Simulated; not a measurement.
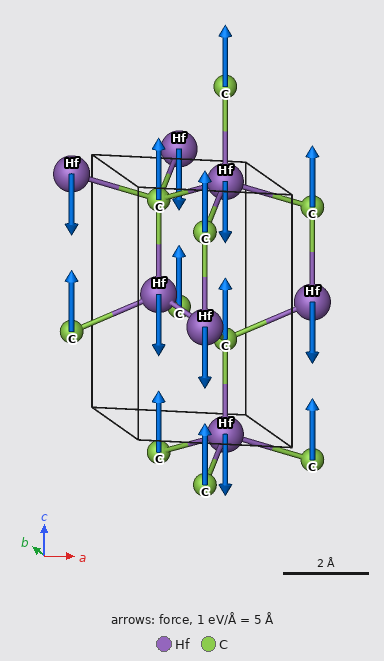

Starting geometry of a crystal of HfC (a generated structure, set up in P6_3mc) (coarse preliminary run) with the computed forces as blue arrows. A ball-and-stick model of the cell of the calculation, seen slightly off an axis.

Case: Si → Hf on all its sites, cell and atoms relaxed.

Method: DFT PBE, scalar-relativistic, plane waves, PAW.

Input
```yaml
crystal:
  lattice:
    - [3.7435624979, 0.0, 0.0]
    - [-1.871781249, 3.2420202239, 0.0]
    - [0.0, 0.0, 6.1436999882]
  atoms:
    - { symbol: Hf, position: [0.3333333333, 0.6666666667, 0.4995817072] }
    - { symbol: Hf, position: [0.6666666667, 0.3333333333, 0.9995817072] }
    - { symbol: C, position: [0.3333333333, 0.6666666667, 0.8754182928] }
    - { symbol: C, position: [0.6666666667, 0.3333333333, 0.3754182928] }
basis:
  ecutwfc: 420
kpoints:
  mp_grid: { grid: [6, 6, 4] }
hamiltonian:
  xc: pbe
scf:
  occupations: { method: gaussian, width: 0.1 }
output:
  forces: true
  stress: true
  eigenvalues: true
relax:
  adjacent_minimum: "off"
  f_tol: 0.05
  max_steps: 60
  cell: { stress_tol: 0.5 }
```

Command:
```bash
dft run input.yaml --threads 1 --pin off --max-ram 2560MiB --backend cpu --events-out ev --progress --plain --runs-dir out
```

Is this structure relaxed? If not, where do the atoms go?

Answer. It isn't relaxed: the largest force vector, on Hf atoms, is 0.30 eV/Å. The atoms end up moving mostly along the starting forces (cosine between the two patterns 1.00). The largest moves relative to the cell, 0.25 Å, are those of Hf1, Hf2, C3 and C4. Hf1 goes along −c. Largest moves by element: Hf 0.25 Å, C 0.25 Å. Cell: a = b 3.744 → 3.847 Å (+2.8 %), c 6.144 → 4.658 Å (−24.2 %). Volume −19.9 %. Among the contacts that change: Hf1–C3 3.835 → 2.402 Å, Hf1–Hf2 3.756 → 3.218 Å, Hf1–C4 2.292 → 2.222 Å, Hf1–C3 (another image) 2.309 → 2.256 Å. New near contacts form: Hf1–C3 (3.83 → 2.40 Å), Hf2–C4 (3.83 → 2.40 Å). Bond angles that change, for instance: C3–Hf1–C4 109.4° → 91.9°, Hf1–C3–Hf2 109.4° → 91.9°, C4–Hf1–C4 109.5° → 119.9°. The space group stays P6_3mc (No. 186). After 9 accepted moves (14 points after the start) the energy has fallen by 437 meV per atom. The largest force component goes from 0.3 to 0.00078 eV/Å. The pressure goes from −18.81 to −0.09 GPa. The line search rejected the trial steps at points 6, 7, 9, 11 of the run, counted from 0. At 1 point the geometry stayed and the basis and grid were re-selected for the new cell (energy shift of 0.5 meV per atom at most each time).

Cost: the PBE cell relaxation behind this (4 atoms in its input) took 98 s on one thread of Intel Xeon Platinum 8259CL (Skylake/Cascade Lake), with a peak memory of 0.41 GiB. The host was shared, and the program was a development build.
